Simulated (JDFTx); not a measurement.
**Energy of Ba along an even scaling of the cell**

System: Ba (1 atom in the cell).
Method: Kohn-Sham DFT of a periodic cell, PBE, PseudoDojo-SR-PBE-0.5-standard, no spin polarisation (JDFTx 1.7.0 (patched build)).

The 7 runs differ only in the geometry, by an even scaling of the cell at fixed fractional positions. The structure derives from a Materials Project entry.

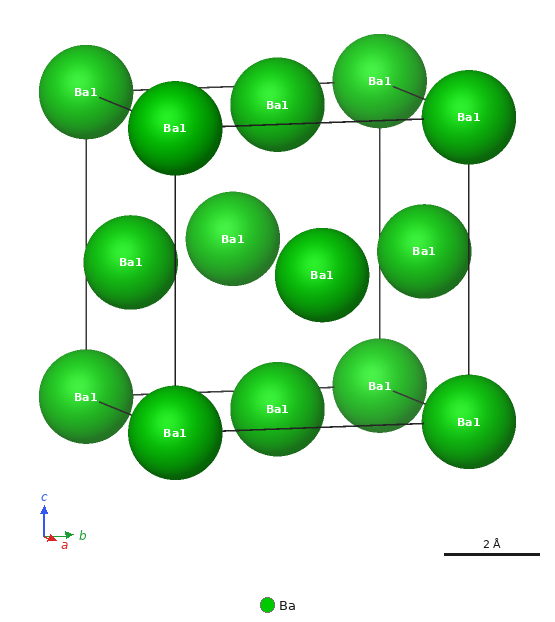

Figure 1. The structure of run 4 (spheres-only view of the cell 4 times as large as that of the calculation, set on its symmetry axes, seen slightly off an axis; atoms are numbered from 1 in the order of the input).

**Input of run 4**
```
lattice \
    0.0000000000     6.1088515080     6.1088515080 \
    6.1088515080     0.0000000000     6.1088515080 \
    6.1088515080     6.1088515080     0.0000000000
coords-type Lattice
ion Ba     0.0000000000     0.0000000000     0.0000000000 1

ion-species pseudo/Ba.upf
elec-cutoff 22
elec-ex-corr gga-PBE
kpoint-folding 7 7 7
elec-smearing Fermi 0.0018374661
elec-n-bands 10
electronic-SCF nIterations 100 energyDiffThreshold 1e-09
electronic-minimize nIterations 30 energyDiffThreshold 1e-7
forces-output-coords Cartesian

dump-name run.$VAR
dump End Ecomponents EigStats BandEigs Kpoints Forces Stress
```

Command:
```bash
jdftx -c 1 -i Ba.in -o Ba.out
```

Lattice vectors (Å) and fractional positions of run 4:
```
   0.000000    3.232665    3.232665
   3.232665    0.000000    3.232665
   3.232665    3.232665    0.000000
Ba  0.000000  0.000000  0.000000
```

Run 6 differs from it as follows:
```diff
-    0.0000000000     6.1088515080     6.1088515080 \
-    6.1088515080     0.0000000000     6.1088515080 \
-    6.1088515080     6.1088515080     0.0000000000
+    0.0000000000     6.1892403518     6.1892403518 \
+    6.1892403518     0.0000000000     6.1892403518 \
+    6.1892403518     6.1892403518     0.0000000000
```

**Results, with one run withheld**

```tsv
run	volume per atom (Å³)	free energy per atom, from the lowest run given (meV)	pressure (GPa)
1	63.510	0.70	0.17
2	64.861	0.00	−0.02
3	66.212	0.83	−0.19
4	67.563	3.10	−0.35
5	68.915	6.67	−0.50
6	70.266	?	?
7	71.617	17.36	−0.77
```

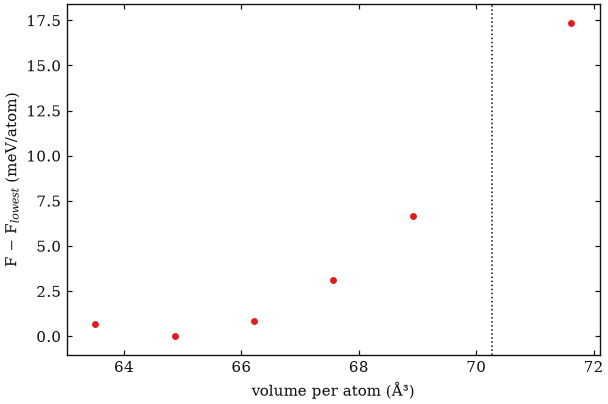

Figure 2. Free energy per atom of the runs given; the dotted line marks run 6.

What should run 6 give?

A cubic polynomial in V^(−2/3) (the Birch–Murnaghan form), fitted to the 6 runs given, misses them by at most 0.01 meV per atom. With x = V^(−2/3) − 0.06060 Å⁻², it reads F = 2.047 − 2962 x + 1.0823e+06 x² − 9.7488e+06 x³ (meV per atom). At run 6 it gives 11.46 meV per atom, and the run itself gives 11.46. The slope of the fit gives a pressure −dF/dV of −0.64 GPa there, and the run prints −0.64 GPa. The fit has its minimum at 64.784 Å³ per atom, where V d²F/dV² gives 8.8 GPa: the bulk modulus at this level, since symmetry fixes the shape and the positions.

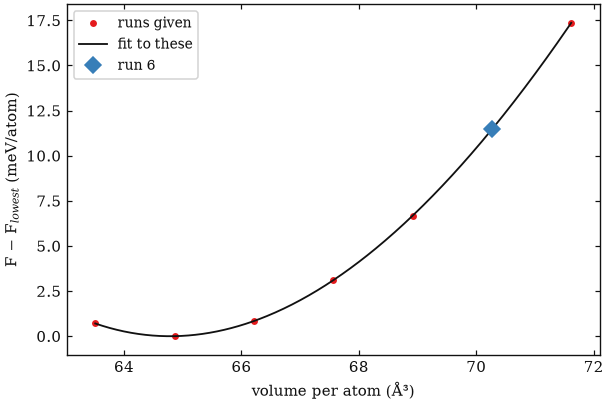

Figure 3. The fit and the withheld run.

**Some lines of the output (run 6)**
```
[...]
unit cell volume = 474.179
     Etot =      -25.6883068717476206
        F =      -25.6887473334744350
	HOMO-LUMO gap: +0.001572
	Optical gap  : +0.011942 at state 19 ( [ +0.142857 +0.428571 -0.285714 ] spin 0 )
```

Time and hardware: 7 timed runs behind this (PBE equation of state) took 42 to 56 s of wall time each (median 55 s), on one thread of Arm Neoverse V1. The hosts were shared with other jobs.
